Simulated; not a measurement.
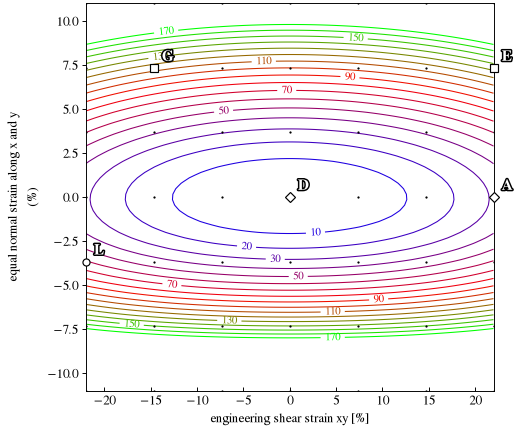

LiC (Immm, No. 71; 4 atoms in the cell). 
- The energy is mapped over two homogeneous strains (x along [1 0 0], y along [0 1 0], z along [0 0 1] of the conventional cell).
- First axis: engineering shear strain xy. Second axis: equal normal strain along x and y.
- Nothing is relaxed (fractional coordinates fixed).
- The grid has 7 × 7 points; 28 points were computed and 21 follow by symmetry.
- Points are written as (first, second).
- All energies are given in meV/atom relative to the lowest grid point.
- Computed with DFT PBEsol, scalar-relativistic, plane waves, PAW. Settings: cutoff 520 eV, k-mesh 8×8×8, gaussian smearing 0.05 eV, no spin polarisation.

The picture shows contour lines labelled in meV/atom (none above 170), dots at the grid points, lettered points. Between grid points the surface is interpolated.

Question: Is G the lowest point of the computed grid?

Answer: No. G lies 115 meV/atom above the lowest grid point, which is at (0.0 %, 0.0 %).

Question: What kind of point is each of D, G: minimum, saddle, maximum or slope?

Answer: D: minimum; G: on a slope. (In these two coordinates alone; a stationary point may lie a little off the grid point.)

Question: Rank the lettered points by energy, lowest first.

Answer: D (0 meV/atom), A (31 meV/atom), L (61 meV/atom), G (115 meV/atom), E (134 meV/atom).

The run behind this (4 atoms in its input) needed 4.9 min of wall time on one thread of Arm Neoverse N1. Command: `dft run input.yaml --threads 1 --pin off --max-ram 2048MiB --backend cpu --events-out ev --progress --plain --runs-dir out`. The host was shared, so the time is rough. The program was a development build.
